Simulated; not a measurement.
## Geometry relaxation, with input and output: HfSi₂ (part 1 of 2)

The run: geometry relaxation of HfSi₂ (Cmcm, 6 atoms in the cell). Method and program: DFT, PBEsol, PAW with the program's default frozen-core files, scalar-relativistic, no spin polarisation.

The structure derives from an entry of the Crystallography Open Database. It belongs to a series of runs on one base structure; here: reactant 2 relaxed, PAW files.

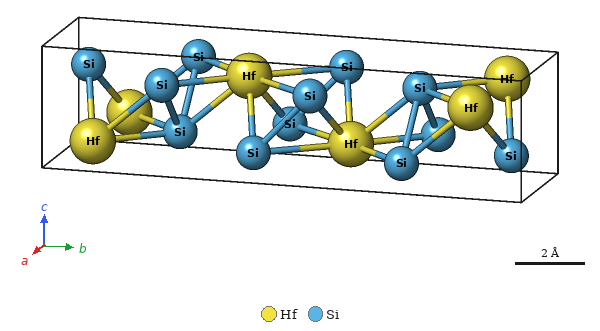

**Figure 1.** The structure as given in the input (ball-and-stick view of the cell 2 times as large as that of the calculation, set on its symmetry axes, seen slightly off an axis).

Results in brief:

```json
{"quantity": "outcome", "value": "converged"}
{"quantity": "space group (tolerance 0.01 Å)", "value": "Cmcm (63)"}
{"quantity": "electrons treated", "value": "68"}
{"quantity": "free energy", "value": "−33686.0122 eV"}
{"quantity": "Fermi energy", "value": "15.945 eV"}
{"quantity": "pressure", "value": "−0.01 GPa"}
{"quantity": "final volume", "value": "95.20 Å³"}
{"quantity": "largest force (length of the vector) at the end", "value": "0.001 eV/Å"}
{"quantity": "final cell", "value": "a = 7.398 Å, b = 7.398 Å, c = 3.639 Å, α = 90.00°, β = 90.00°, γ = 151.45°"}
{"quantity": "hardware", "value": "2 threads of Arm Neoverse V2, 24 GiB of memory available, shared host"}
{"quantity": "wall time", "value": "1.8 min (CPU time 3.6 min)"}
{"quantity": "peak memory", "value": "0.65 GiB"}
```

Spin–orbit coupling is left out, which matters for Hf.

Input file:
```yaml
crystal:
  lattice:
    - [1.836, -7.285, 0.0]
    - [1.836, 7.285, 0.0]
    - [0.0, 0.0, 3.641]
  atoms:
    - { symbol: Hf, position: [0.894, 0.106, 0.25] }
    - { symbol: Hf, position: [0.106, 0.894, 0.75] }
    - { symbol: Si, position: [0.559, 0.441, 0.25] }
    - { symbol: Si, position: [0.441, 0.559, 0.75] }
    - { symbol: Si, position: [0.25, 0.75, 0.25] }
    - { symbol: Si, position: [0.75, 0.25, 0.75] }
kpoints:
  mp_grid: { grid: [9, 9, 9] }
scf:
  occupations: { method: fermi_dirac, width: 0.05 }
hamiltonian:
  xc: pbesol
  pseudopotentials: { kind: paw }
output:
  forces: true
  stress: true
  eigenvalues: true
  write_density: true
  write_potential: true
  elf: true
  volumetric_format: npy
relax:
  f_tol: 0.005
  max_steps: 50
  cell: {}
```

Command:
```bash
dft run input.yaml --threads 2 --pin off --max-ram 5120MiB --backend cpu --events-out ev --progress --plain --runs-dir out
```

Output:
```
basis.fft_grid_basis auto: the FFT boxes are laid along the combinations [[1, 1, 0], [0, 1, 0], [0, 0, 1]] of the cell's own vectors, 3.672, 7.513 and 3.641 Å long. The dense box has 25×54×25 points. Along the cell's own vectors, as sized, it would have 54×54×25, 2.16 times as many. Of the 8 symmetry operations that the crystal satisfies within crystal.symmetry.tolerance (time reversal apart; of a slab, those that keep its plane) the dense box along the cell's own vectors carries 8, and the one as laid loses 4 of those. basis.fft_grid_basis: typed keeps the cell's own vectors: state it where this run's energies or levels are differenced outside the engine with another run's, or held beside a run that keeps those vectors. Those combinations have planes normal to reciprocal vector 3, as the cell's own vectors have. Each planar average written beside output.write_density, output.write_potential has a row for each plane of the box: 25. The volumetric files lie along those combinations, not along the cell's own vectors: a cube or XSF file states them, and fields.json those of NumPy files.
Engine: dft, aarch64-unknown-linux-gnu
Pseudopotentials: kind: paw
Pseudopotential: Hf, paw, valence charge 26, recommended cutoff 420 eV (normal), Hf.paw
Pseudopotential: Si, paw, valence charge 4, recommended cutoff 420 eV (normal), Si.paw
Functional definition: PBEsol
  exchange = pbesol_x
  correlation = pbesol_c
Crystal: 6 atoms, lattice volume = 97.399 Å³
Basis set: ecut = 420 eV, 1915 PW (Γ), FFT grids on a1+a2, a2, a3, exchange–correlation on 50×108×50 points (8 copies of the dense FFT grid, shifted against one another)
Bands: 41, of which v1, the nominal top of the filled ones, is band 34 counted from 1 (33 counted from 0)
Symmetry: 8 space group operations
Space group: Cmcm (ITA 63), of the structure as read, at distance tolerance 4.6e-5 Å
k-points: 125 of 729
Non-local potential: Hf, projectors of the file, l = 0: 3, l = 1: 2, l = 2: 2, l = 3: 3
Non-local potential: Si, projectors of the file, l = 0: 2, l = 1: 2, l = 2: 2
PAW form: soft (Blöchl's): semilocal exchange-correlation on the pseudo side does not see the compensation charge
PAW frozen core: Hf, regenerated for the run's functional, and the local potential with it (the file was generated under x = pbe(κ = 0.804, μ = 0.2195149727645171), c = pbe(β = 0.06672455060314922))
PAW frozen core: Si, regenerated for the run's functional, and the local potential with it (the file was generated under x = pbe(κ = 0.804, μ = 0.2195149727645171), c = pbe(β = 0.06672455060314922))
PAW one-centre angular grid: Hf, 590 points (default); XC on 64 Gauss nodes
PAW one-centre angular grid: Si, 110 points (default); XC on 64 Gauss nodes
Initial density: superposition of atomic densities (neutral atoms: chi_scale 0, normalization atom), corrected by the library's trained network
Initial wavefunctions: pseudopotential atomic-orbital guess
Functional: x = pbesol(κ = 0.804, μ = 0.12345679012345678), c = pbesol(β = 0.046)
SCF iter   1: F=—  HF=-33685.954508 eV  |F-HF|=—  |Δ(HF+E_count)|=         —  Δρ=4.50e-3  dr2=6.35e-2  ethr=1.77e-3  ⟨swp⟩=6.6  Hψ=20267  notcnv=0  defer=4
preconditioner: auto → Kerker (q_TF=auto, 2.570 Å⁻¹)  [metal: Δε(μ)=0.050 eV  Ē_g=10.932 eV  σ=0.050 eV  W_gap=0.25  n_scr=30 (ndim 8)  ℏωp=27.1 eV  f_vac=0.000  D(μ)=1.34/eV (n_scr^D=2)]
SCF iter   2: F=—  HF=-33685.948006 eV  |F-HF|=—  |Δ(HF+E_count)|=   6.50e-3  Δρ=2.61e-3  dr2=2.33e-2  ethr=9.34e-5  ⟨swp⟩=1.1  Hψ=6134  notcnv=0  defer=13
SCF iter   3: F=—  HF=-33685.944674 eV  |F-HF|=—  |Δ(HF+E_count)|=   3.33e-3  Δρ=3.76e-4  dr2=6.18e-4  ethr=3.43e-5  ⟨swp⟩=2.0  Hψ=6494  notcnv=0  defer=13
SCF iter   4: F=—  HF=-33685.944785 eV  |F-HF|=—  |Δ(HF+E_count)|=   1.11e-4  Δρ=4.51e-4  dr2=2.33e-4  ethr=9.09e-7  ⟨swp⟩=2.0  Hψ=9274  notcnv=0  defer=13
SCF iter   5: F=—  HF=-33685.944497 eV  |F-HF|=—  |Δ(HF+E_count)|=   2.88e-4  Δρ=8.92e-5  dr2=2.70e-5  ethr=3.43e-7  ⟨swp⟩=2.0  Hψ=9268  notcnv=0  defer=13
SCF iter   6: F=—  HF=-33685.944467 eV  |F-HF|=—  |Δ(HF+E_count)|=   3.03e-5  Δρ=3.61e-5  dr2=1.98e-6  ethr=3.97e-8  ⟨swp⟩=2.0  Hψ=9295  notcnv=0  defer=37
SCF iter   7: F=—  HF=-33685.944467 eV  |F-HF|=—  |Δ(HF+E_count)|=   1.69e-7  Δρ=1.07e-5  dr2=2.02e-7  ethr=2.91e-9  ⟨swp⟩=2.0  Hψ=9270  notcnv=0  defer=39
SCF iter   8: F=-33685.944466 eV  HF=-33685.944466 eV  |F-HF|=9.74e-9  |Δ(HF+E_count)|=   4.46e-8  Δρ=3.10e-6  dr2=9.33e-9  ethr=1.47e-10  ⟨swp⟩=11.5  Hψ=34960  notcnv=0
SCF 1 converged in 8 iterations: F = -33685.944466 eV  dr2 = 9.33e-9
  greatest PAW one-centre occupation: 0.998 electrons in one spin orbital (limit 2), on the Hf atom at site 1 (counted from 0), in its partial waves of l = 3
relax step   1: F+E_penalty+E_count = -33685.94446648 eV  Δ(F+E_penalty+E_count) = +0.000e0 eV  max|allowed force component| = 6.273e-1 eV/Å  Δτ_max = 0.0000 Å  P = -2.940 GPa  Ω = 97.399 Å³  (8 SCF iters, dr2 threshold 1.00e-7 eV, accepted)
Crystal: 6 atoms, lattice volume = 93.317 Å³
Basis set: ecut = 420 eV, 1793 PW (Γ), FFT grids on a1+a2, a2, a3, exchange–correlation on 50×108×50 points (8 copies of the dense FFT grid, shifted against one another)
Initial density: handed on by an earlier stage of this run
Initial wavefunctions: those handed on with the density
iter 1 solved again at ethr=5.62e-4 eV; its pass at ethr=3.10e-3 eV (dr2=3.82e-1 eV) is discarded
SCF iter   1: F=—  HF=-33686.034964 eV  |F-HF|=—  |Δ(HF+E_count)|=         —  Δρ=9.56e-3  dr2=3.87e-1  ethr=5.62e-4  ⟨swp⟩=1.3  Hψ=26838  notcnv=0
preconditioner: auto → Kerker (q_TF=auto, 2.588 Å⁻¹)  [metal: Δε(μ)=0.019 eV  Ē_g=10.973 eV  σ=0.050 eV  W_gap=0.09  n_scr=30 (ndim 8)  ℏωp=27.7 eV  f_vac=0.000  D(μ)=1.10/eV (n_scr^D=2)]
SCF iter   2: F=—  HF=-33685.993674 eV  |F-HF|=—  |Δ(HF+E_count)|=   4.13e-2  Δρ=5.60e-3  dr2=1.62e-1  ethr=5.62e-4  ⟨swp⟩=2.0  Hψ=5585  notcnv=0
SCF iter   3: F=—  HF=-33685.981878 eV  |F-HF|=—  |Δ(HF+E_count)|=   1.18e-2  Δρ=2.60e-3  dr2=8.85e-3  ethr=2.39e-4  ⟨swp⟩=3.4  Hψ=10070  notcnv=0
SCF iter   4: F=—  HF=-33685.964734 eV  |F-HF|=—  |Δ(HF+E_count)|=   1.71e-2  Δρ=1.05e-3  dr2=1.61e-3  ethr=1.30e-5  ⟨swp⟩=2.0  Hψ=10121  notcnv=0  defer=3
SCF iter   5: F=—  HF=-33685.964115 eV  |F-HF|=—  |Δ(HF+E_count)|=   6.19e-4  Δρ=4.85e-4  dr2=1.79e-4  ethr=2.37e-6  ⟨swp⟩=2.0  Hψ=9332  notcnv=0  defer=3
SCF iter   6: F=—  HF=-33685.963784 eV  |F-HF|=—  |Δ(HF+E_count)|=   3.32e-4  Δρ=8.95e-5  dr2=9.01e-6  ethr=2.64e-7  ⟨swp⟩=2.0  Hψ=9321  notcnv=0  defer=3
SCF iter   7: F=—  HF=-33685.963748 eV  |F-HF|=—  |Δ(HF+E_count)|=   3.57e-5  Δρ=2.84e-5  dr2=9.64e-7  ethr=1.32e-8  ⟨swp⟩=2.0  Hψ=9052  notcnv=0  defer=3
SCF iter   8: F=-33685.963744 eV  HF=-33685.963745 eV  |F-HF|=1.58e-8  |Δ(HF+E_count)|=   3.55e-6  Δρ=5.06e-6  dr2=3.20e-8  ethr=8.82e-10  ⟨swp⟩=15.6  Hψ=56993  notcnv=0
SCF 2 converged in 8 iterations: F = -33685.963744 eV  dr2 = 3.20e-8
relax step   2: F+E_penalty+E_count = -33685.96374449 eV  Δ(F+E_penalty+E_count) = -1.928e-2 eV  max|allowed force component| = 5.242e-1 eV/Å  Δτ_max = 0.0649 Å  P = +2.013 GPa  Ω = 93.317 Å³  energy of the carried Pulay correction = +9.800e-4 eV  (8 SCF iters, dr2 threshold 6.00e-7 eV, accepted)
Crystal: 6 atoms, lattice volume = 95.169 Å³
Basis set: ecut = 420 eV, 1877 PW (Γ), FFT grids on a1+a2, a2, a3, exchange–correlation on 50×108×50 points (8 copies of the dense FFT grid, shifted against one another)
iter 1 solved again at ethr=2.52e-4 eV; its pass at ethr=3.10e-3 eV (dr2=1.71e-1 eV) is discarded
SCF iter   1: F=—  HF=-33686.041391 eV  |F-HF|=—  |Δ(HF+E_count)|=         —  Δρ=6.18e-3  dr2=1.72e-1  ethr=2.52e-4  ⟨swp⟩=1.3  Hψ=25073  notcnv=0
preconditioner: auto → Kerker (q_TF=auto, 2.580 Å⁻¹)  [metal: Δε(μ)=0.027 eV  Ē_g=10.960 eV  σ=0.050 eV  W_gap=0.13  n_scr=30 (ndim 8)  ℏωp=27.4 eV  f_vac=0.000  D(μ)=1.17/eV (n_scr^D=2)]
SCF iter   2: F=—  HF=-33686.024088 eV  |F-HF|=—  |Δ(HF+E_count)|=   1.73e-2  Δρ=3.60e-3  dr2=7.33e-2  ethr=2.52e-4  ⟨swp⟩=1.4  Hψ=5187  notcnv=0
SCF iter   3: F=—  HF=-33686.011260 eV  |F-HF|=—  |Δ(HF+E_count)|=   1.28e-2  Δρ=6.85e-4  dr2=1.60e-3  ethr=1.08e-4  ⟨swp⟩=2.3  Hψ=7019  notcnv=0
SCF iter   4: F=—  HF=-33686.011217 eV  |F-HF|=—  |Δ(HF+E_count)|=   4.27e-5  Δρ=5.93e-4  dr2=4.03e-4  ethr=2.36e-6  ⟨swp⟩=2.0  Hψ=9402  notcnv=0
SCF iter   5: F=—  HF=-33686.010733 eV  |F-HF|=—  |Δ(HF+E_count)|=   4.84e-4  Δρ=1.86e-4  dr2=2.94e-5  ethr=5.93e-7  ⟨swp⟩=2.0  Hψ=9378  notcnv=0
SCF iter   6: F=—  HF=-33686.010705 eV  |F-HF|=—  |Δ(HF+E_count)|=   2.81e-5  Δρ=4.83e-5  dr2=5.20e-6  ethr=4.32e-8  ⟨swp⟩=2.0  Hψ=9381  notcnv=0
SCF iter   7: F=-33686.010704 eV  HF=-33686.010704 eV  |F-HF|=4.68e-8  |Δ(HF+E_count)|=   1.06e-6  Δρ=1.04e-5  dr2=1.34e-7  ethr=8.82e-10  ⟨swp⟩=8.8  Hψ=40270  notcnv=0
SCF 3 converged in 7 iterations: F = -33686.010704 eV  dr2 = 1.34e-7
relax step   3: F+E_penalty+E_count = -33686.01070397 eV  Δ(F+E_penalty+E_count) = -4.696e-2 eV  max|allowed force component| = 1.355e-1 eV/Å  Δτ_max = 0.0454 Å  P = -0.057 GPa  Ω = 95.169 Å³  energy of the carried Pulay correction = +5.300e-4 eV  (7 SCF iters, dr2 threshold 6.00e-7 eV, accepted)
Crystal: 6 atoms, lattice volume = 95.178 Å³
Basis set: ecut = 420 eV, 1861 PW (Γ), FFT grids on a1+a2, a2, a3, exchange–correlation on 50×108×50 points (8 copies of the dense FFT grid, shifted against one another)
iter 1 solved again at ethr=3.85e-7 eV; its pass at ethr=3.10e-3 eV (dr2=2.62e-4 eV) is discarded
SCF iter   1: F=—  HF=-33686.012599 eV  |F-HF|=—  |Δ(HF+E_count)|=         —  Δρ=4.29e-4  dr2=2.87e-4  ethr=3.85e-7  ⟨swp⟩=2.4  Hψ=23553  notcnv=0
preconditioner: auto → Kerker (q_TF=auto, 2.580 Å⁻¹)  [metal: Δε(μ)=0.018 eV  Ē_g=10.969 eV  σ=0.050 eV  W_gap=0.09  n_scr=30 (ndim 8)  ℏωp=27.4 eV  f_vac=0.000  D(μ)=1.08/eV (n_scr^D=2)]
SCF iter   2: F=—  HF=-33686.012523 eV  |F-HF|=—  |Δ(HF+E_count)|=   7.68e-5  Δρ=2.56e-4  dr2=9.76e-5  ethr=3.85e-7  ⟨swp⟩=1.6  Hψ=5442  notcnv=0
SCF iter   3: F=—  HF=-33686.012496 eV  |F-HF|=—  |Δ(HF+E_count)|=   2.68e-5  Δρ=5.48e-5  dr2=4.10e-6  ethr=1.44e-7  ⟨swp⟩=2.0  Hψ=8357  notcnv=0
SCF iter   4: F=—  HF=-33686.012491 eV  |F-HF|=—  |Δ(HF+E_count)|=   5.21e-6  Δρ=2.81e-5  dr2=1.09e-6  ethr=8.82e-10  ⟨swp⟩=11.7  Hψ=49354  notcnv=0
SCF iter   5: F=-33686.012490 eV  HF=-33686.012490 eV  |F-HF|=7.45e-8  |Δ(HF+E_count)|=   3.32e-7  Δρ=8.24e-6  dr2=7.85e-8  ethr=8.82e-10  ⟨swp⟩=9.1  Hψ=35614  notcnv=0
SCF 4 converged in 5 iterations: F = -33686.012490 eV  dr2 = 7.85e-8
  Residual-converged pass: ⟨swp⟩=1.0  Hψ=5627  notcnv=0  max |occ|·‖R‖ = 7.1e-9 eV (tolerance 1.0e-8 eV)  dr2=7.85e-8  dr2_onsite=3.08e-8  max |Δocc| = 3.5e-10
relax step   4: F+E_penalty+E_count = -33686.01249018 eV  Δ(F+E_penalty+E_count) = -1.786e-3 eV  max|allowed force component| = 5.007e-2 eV/Å  Δτ_max = 0.0099 Å  P = +0.012 GPa  Ω = 95.178 Å³  energy of the carried Pulay correction = +5.281e-4 eV  (5 SCF iters, dr2 threshold 6.00e-7 eV, accepted)
Crystal: 6 atoms, lattice volume = 95.275 Å³
Basis set: ecut = 420 eV, 1869 PW (Γ), FFT grids on a1+a2, a2, a3, exchange–correlation on 50×108×50 points (8 copies of the dense FFT grid, shifted against one another)
iter 1 solved again at ethr=3.32e-7 eV; its pass at ethr=3.10e-3 eV (dr2=2.25e-4 eV) is discarded
SCF iter   1: F=—  HF=-33686.012645 eV  |F-HF|=—  |Δ(HF+E_count)|=         —  Δρ=3.57e-4  dr2=2.44e-4  ethr=3.32e-7  ⟨swp⟩=2.0  Hψ=23288  notcnv=0
preconditioner: auto → Kerker (q_TF=auto, 2.579 Å⁻¹)  [metal: Δε(μ)=0.015 eV  Ē_g=10.969 eV  σ=0.050 eV  W_gap=0.07  n_scr=30 (ndim 8)  ℏωp=27.4 eV  f_vac=0.000  D(μ)=1.06/eV (n_scr^D=2)]
SCF iter   2: F=—  HF=-33686.012607 eV  |F-HF|=—  |Δ(HF+E_count)|=   3.87e-5  Δρ=2.18e-4  dr2=9.30e-5  ethr=3.32e-7  ⟨swp⟩=1.1  Hψ=5151  notcnv=0
SCF iter   3: F=—  HF=-33686.012551 eV  |F-HF|=—  |Δ(HF+E_count)|=   5.58e-5  Δρ=2.70e-5  dr2=1.46e-6  ethr=1.37e-7  ⟨swp⟩=2.0  Hψ=6523  notcnv=0
SCF iter   4: F=—  HF=-33686.012551 eV  |F-HF|=—  |Δ(HF+E_count)|=   1.85e-7  Δρ=1.51e-5  dr2=2.40e-7  ethr=2.30e-10  ⟨swp⟩=11.3  Hψ=47708  notcnv=0
SCF iter   5: F=-33686.012550 eV  HF=-33686.012550 eV  |F-HF|=4.49e-8  |Δ(HF+E_count)|=   2.60e-7  Δρ=6.19e-6  dr2=5.09e-8  ethr=2.30e-10  ⟨swp⟩=8.7  Hψ=41328  notcnv=0
SCF 5 converged in 5 iterations: F = -33686.012550 eV  dr2 = 5.09e-8
relax step   5: F+E_penalty+E_count = -33686.01255039 eV  Δ(F+E_penalty+E_count) = -6.021e-5 eV  max|allowed force component| = 1.876e-2 eV/Å  Δτ_max = 0.0051 Å  P = -0.124 GPa  Ω = 95.275 Å³  energy of the carried Pulay correction = +5.047e-4 eV  (5 SCF iters, dr2 threshold 1.57e-7 eV, accepted)
Crystal: 6 atoms, lattice volume = 95.202 Å³
iter 1 solved again at ethr=1.56e-7 eV; its pass at ethr=3.10e-3 eV (dr2=1.06e-4 eV) is discarded
SCF iter   1: F=—  HF=-33686.012768 eV  |F-HF|=—  |Δ(HF+E_count)|=         —  Δρ=1.80e-4  dr2=1.11e-4  ethr=1.56e-7  ⟨swp⟩=2.2  Hψ=23262  notcnv=0
preconditioner: auto → Kerker (q_TF=auto, 2.579 Å⁻¹)  [metal: Δε(μ)=0.017 eV  Ē_g=10.971 eV  σ=0.050 eV  W_gap=0.08  n_scr=30 (ndim 8)  ℏωp=27.4 eV  f_vac=0.000  D(μ)=1.07/eV (n_scr^D=2)]
SCF iter   2: F=—  HF=-33686.012733 eV  |F-HF|=—  |Δ(HF+E_count)|=   3.45e-5  Δρ=1.11e-4  dr2=4.65e-5  ethr=1.56e-7  ⟨swp⟩=1.0  Hψ=5126  notcnv=0
SCF iter   3: F=—  HF=-33686.012724 eV  |F-HF|=—  |Δ(HF+E_count)|=   9.31e-6  Δρ=2.21e-5  dr2=1.04e-6  ethr=6.84e-8  ⟨swp⟩=2.0  Hψ=5987  notcnv=0
SCF iter   4: F=—  HF=-33686.012723 eV  |F-HF|=—  |Δ(HF+E_count)|=   6.89e-7  Δρ=1.39e-5  dr2=4.00e-7  ethr=2.64e-10  ⟨swp⟩=10.8  Hψ=46904  notcnv=0
SCF iter   5: F=-33686.012723 eV  HF=-33686.012723 eV  |F-HF|=2.30e-8  |Δ(HF+E_count)|=   9.93e-8  Δρ=4.85e-6  dr2=2.54e-8  ethr=2.64e-10  ⟨swp⟩=8.8  Hψ=35576  notcnv=0
SCF 6 converged in 5 iterations: F = -33686.012723 eV  dr2 = 2.54e-8
relax step   6: F+E_penalty+E_count = -33686.01272332 eV  Δ(F+E_penalty+E_count) = -1.729e-4 eV  max|allowed force component| = 8.847e-4 eV/Å  Δτ_max = 0.0006 Å  P = -0.002 GPa  Ω = 95.202 Å³  energy of the carried Pulay correction = +5.223e-4 eV  (5 SCF iters, dr2 threshold 1.80e-7 eV, accepted)
Basis set: ecut = 420 eV, 1861 PW (Γ), FFT grids on a1+a2, a2, a3, exchange–correlation on 50×100×50 points (8 copies of the dense FFT grid, shifted against one another)
Initial wavefunctions: pseudopotential atomic-orbital guess (no wavefunctions were taken with the density)
iter 1 solved again at ethr=1.30e-7 eV; its pass at ethr=3.10e-3 eV (dr2=8.84e-5 eV) is discarded
SCF iter   1: F=—  HF=-33686.012261 eV  |F-HF|=—  |Δ(HF+E_count)|=         —  Δρ=2.22e-5  dr2=6.83e-8  ethr=1.30e-7  ⟨swp⟩=3.0  Hψ=32616  notcnv=0
preconditioner: auto → Kerker (q_TF=auto, 2.579 Å⁻¹)  [metal: Δε(μ)=0.015 eV  Ē_g=10.971 eV  σ=0.050 eV  W_gap=0.07  n_scr=30 (ndim 8)  ℏωp=27.4 eV  f_vac=0.000  D(μ)=1.07/eV (n_scr^D=2)]
SCF iter   2: F=—  HF=-33686.012243 eV  |F-HF|=—  |Δ(HF+E_count)|=   1.82e-5  Δρ=1.62e-5  dr2=1.38e-7  ethr=1.00e-10  ⟨swp⟩=3.2  Hψ=11770  notcnv=0
SCF iter   3: F=—  HF=-33686.012243 eV  |F-HF|=—  |Δ(HF+E_count)|=   2.74e-8  Δρ=8.94e-6  dr2=2.86e-8  ethr=1.00e-10  ⟨swp⟩=2.0  Hψ=9376  notcnv=0
SCF iter   4: F=—  HF=-33686.012243 eV  |F-HF|=—  |Δ(HF+E_count)|=   6.22e-9  Δρ=1.23e-6  dr2=1.34e-9  ethr=4.20e-11  ⟨swp⟩=3.0  Hψ=9446  notcnv=0
SCF iter   5: F=—  HF=-33686.012243 eV  |F-HF|=—  |Δ(HF+E_count)|=  6.55e-11  Δρ=3.07e-7  dr2=1.58e-10  ethr=1.96e-12  ⟨swp⟩=2.0  Hψ=9319  notcnv=0
SCF iter   6: F=-33686.012243 eV  HF=-33686.012243 eV  |F-HF|=1.46e-11  |Δ(HF+E_count)|=  2.91e-11  Δρ=6.78e-8  dr2=9.75e-12  ethr=1.00e-12  ⟨swp⟩=6.1  Hψ=24248  notcnv=0
SCF 7 converged in 6 iterations: F = -33686.012243 eV  dr2 = 9.75e-12
relax step   7: F+E_penalty+E_count = -33686.01224291 eV  Δ(F+E_penalty+E_count) = +4.804e-4 eV  max|allowed force component| = 8.922e-4 eV/Å  Δτ_max = 0.0000 Å  P = -0.008 GPa  Ω = 95.202 Å³  stress off target by 9.64e-3 GPa  SCF on the basis re-selected at this cell (its energy is not comparable with the rows above)  (6 SCF iters)
```
